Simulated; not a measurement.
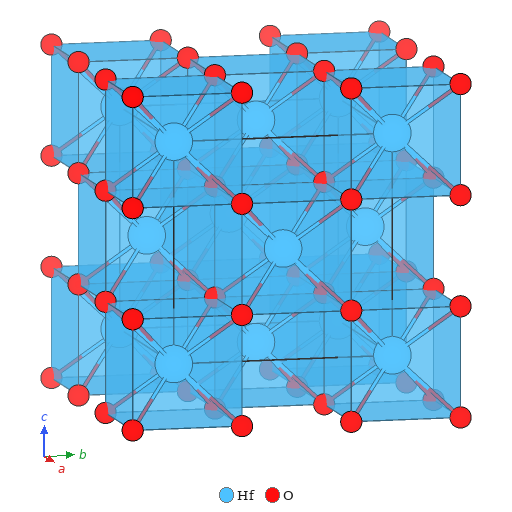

System: HfO₂, space group Fm-3m (No. 225). The picture shows the conventional cell.

Structure:
```cif
data_structure
_symmetry_space_group_name_H-M 'P 1'
_symmetry_Int_Tables_number 1
_cell_length_a 3.6169
_cell_length_b 3.6169
_cell_length_c 3.6169
_cell_angle_alpha 60.000
_cell_angle_beta 60.000
_cell_angle_gamma 60.000
_cell_volume 33.46
loop_
_atom_site_label
_atom_site_type_symbol
_atom_site_fract_x
_atom_site_fract_y
_atom_site_fract_z
_atom_site_occupancy
Hf1 Hf 0.00000 0.00000 0.00000 1
O1 O 0.75000 0.75000 0.75000 1
O2 O 0.25000 0.25000 0.25000 1
```

How it was computed, with an electronic-structure code: plane-wave DFT, no spin polarisation; energies at scaled volumes of the given cell, shape and fractions fixed, counted from the fit's minimum, third-order Birch-Murnaghan fit. Level: r2SCAN.

- k mesh: 9×9×9
- occupations: Fermi–Dirac
- smearing width: 0.05 eV
- potentials: built-in PAW
- wave cutoff: 500 eV
- density cutoff: 2000 eV

Predict the energy and pressure against volume. The volume takes the values 10.48, 10.71, 10.93, 11.15, 11.38, 11.60, 11.82 Å³/atom.

A third-order Birch–Murnaghan fit gives V0 = 10.79 Å³/atom, B0 = 271 GPa and B′ = 4.2. The energy is 7.58 meV/atom at volume 10.48 Å³/atom and 71.62 meV/atom at 11.82 Å³/atom; the lowest computed point is at volume 10.71 Å³/atom (0.51 meV/atom), and no other minimum shows. The pressure falls from 8.20 GPa at volume 10.48 Å³/atom to −20.49 GPa at 11.82 Å³/atom, and changes sign near 10.79 Å³/atom.

| volume (Å³/atom) | energy (meV/atom) | pressure (GPa) |
| --- | --- | --- |
| 10.48 | 7.58 | 8.20 |
| 10.71 | 0.51 | 2.06 |
| 10.93 | 1.56 | −3.46 |
| 11.15 | 9.90 | −8.43 |
| 11.38 | 24.79 | −12.88 |
| 11.60 | 45.56 | −16.89 |
| 11.82 | 71.62 | −20.49 |

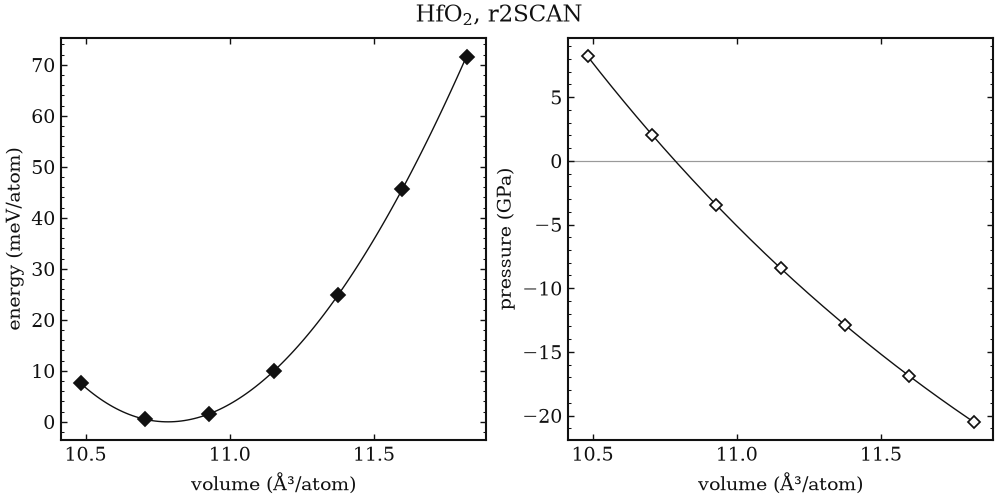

The r2SCAN equation of state behind this (3 atoms in its input) took 30 s of wall time on 2 threads of Arm Neoverse N1. The host was shared, and the program was a development build.
